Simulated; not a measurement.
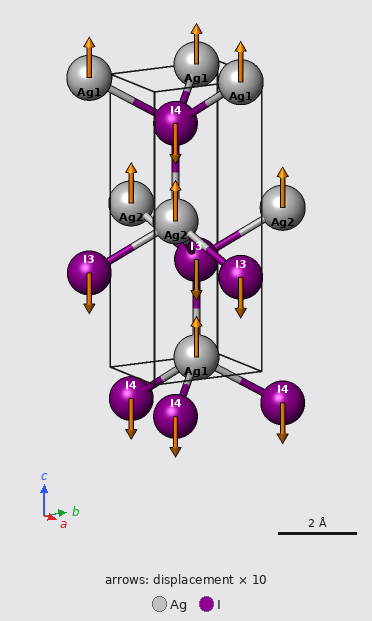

This is a relaxation of a crystal of AgI (set up in P6_3mc). The starting structure is drawn; orange arrows show the displacements (the part carried along by the change of the cell is left out), 10 times their true length.

The picture is a ball-and-stick view of the cell of the calculation, seen slightly off an axis.

Case: relaxed at 15 GPa.

Theory: DFT r2SCAN, scalar-relativistic, plane waves, PAW.

Input file:
```yaml
crystal:
  lattice:
    - [4.0402429886, 0.0, 0.0]
    - [-2.0201214943, 3.4989530656, 0.0]
    - [0.0, 0.0, 7.6557335561]
  atoms:
    - { symbol: Ag, position: [0.3333333333, 0.6666666667, 0.0228865913] }
    - { symbol: Ag, position: [0.6666666667, 0.3333333333, 0.5228865913] }
    - { symbol: I, position: [0.3333333333, 0.6666666667, 0.3570134087] }
    - { symbol: I, position: [0.6666666667, 0.3333333333, 0.8570134087] }
basis:
  ecutwfc: 500
kpoints:
  mp_grid: { grid: [12, 12, 4] }
hamiltonian:
  xc: r2scan
scf:
  occupations: { method: gaussian, width: 0.02 }
output:
  forces: true
  stress: true
  eigenvalues: true
  write_density: true
  write_potential: true
  elf: true
  volumetric_format: npy
relax:
  adjacent_minimum: "off"
  f_tol: 0.008
  max_steps: 50
  cell: { stress_tol: 0.08, p_target: 15.0 }
```

Run as
```bash
dft run input.yaml --threads 1 --pin off --max-ram 2560MiB --backend cpu --events-out ev --progress --plain --runs-dir out
```

Q: What happened in the run?

A: The largest moves relative to the cell, 0.11 Å, are those of Ag1, Ag2, I3 and I4. I3 goes along −c. Largest moves by element: I 0.11 Å, Ag 0.11 Å. The drawn cell changes as follows: a = b 4.040 → 3.807 Å (−5.8 %), c 7.656 → 8.258 Å (+7.9 %); the volume changes by −4.2 %. Near-neighbour distances that change, for instance: Ag1–I4 2.656 → 2.711 Å, Ag1–I3 2.558 → 2.542 Å. Among the angles between lasting bonds that change: Ag2–I3–Ag2 99.0° → 89.2°, I4–Ag1–I4 99.0° → 89.2°, Ag1–I3–Ag2 118.6° → 125.8°. The space group stays P6_3mc (No. 186). Over 3 accepted moves (5 points after the start) the energy rises by 79.9 meV per atom. With the target pressure of 15 GPa, the enthalpy E + pV changes by −26.6 meV per atom. Largest force component: 0.063 eV/Å at the start, 0.00069 eV/Å at the end. Pressure: 14.47 GPa at the start and 15.02 GPa at the end. The line search rejected the trial step at point 3 of the run, counted from 0. At 1 point the geometry stayed and the basis and grid were re-selected for the new cell (energy shift of less than 0.05 meV per atom at most each time). The run took 5.8 min on 1 thread of Arm Neoverse V2, on a shared host, peak memory 0.68 GiB.
